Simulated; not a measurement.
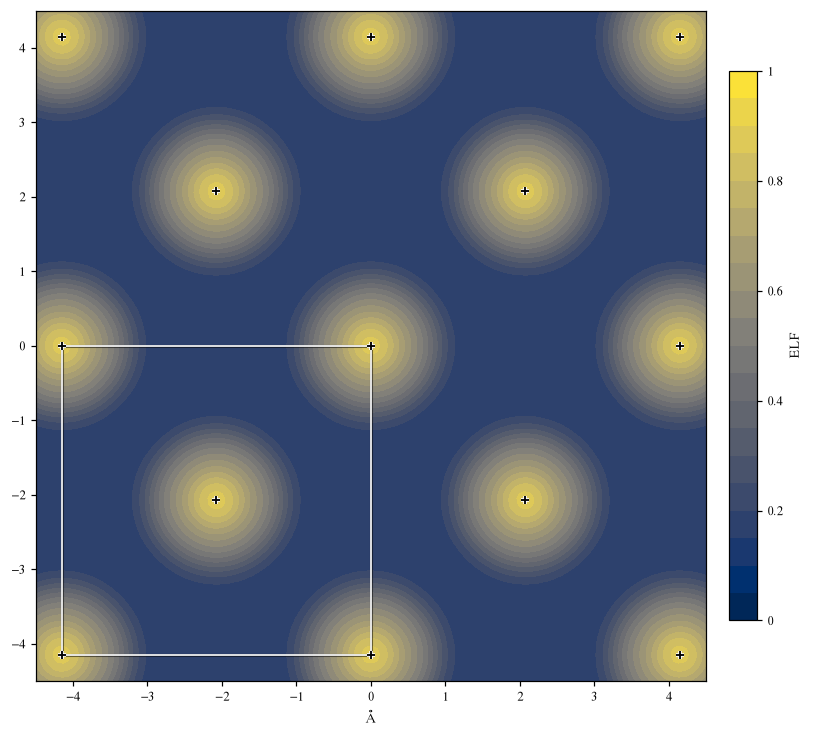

The ELF on a plane through atoms (crosses mark nuclei in the plane).

Level of theory: DFT PBE, scalar-relativistic, plane waves, PAW.

Candidates:
A. ZnS, a = 5.44 Å, b = 5.44 Å, c = 5.44 Å, α = 90.00°, β = 90.00°, γ = 90.00°. Space group F-43m; a cell that goes back to a database of computed crystals (as listed there, or changed since), not necessarily the ambient phase.
B. Ag, a = 4.15 Å, b = 4.15 Å, c = 4.15 Å, α = 90.00°, β = 90.00°, γ = 90.00°. Space group Fm-3m; a cell that goes back to a database of computed crystals (as listed there, or changed since), not necessarily the ambient phase; computed without spin polarisation.

> Which candidate gave the map?

Candidate B: Ag on the (100) plane of the conventional cell, which holds Ag. Ag–Ag (2.93 Å): the ELF is about 0.15 at the midpoint; no localised pair shows between them.

Timing: of two timed runs behind this (PBE cell relaxation), the shorter took 4.8 s of wall time and the longer 5.1 s, on 4 to 8 threads of Intel Xeon Platinum 8259CL (Skylake/Cascade Lake) or Intel Xeon at 2.7 GHz. The hosts were shared, and the program was a development build.
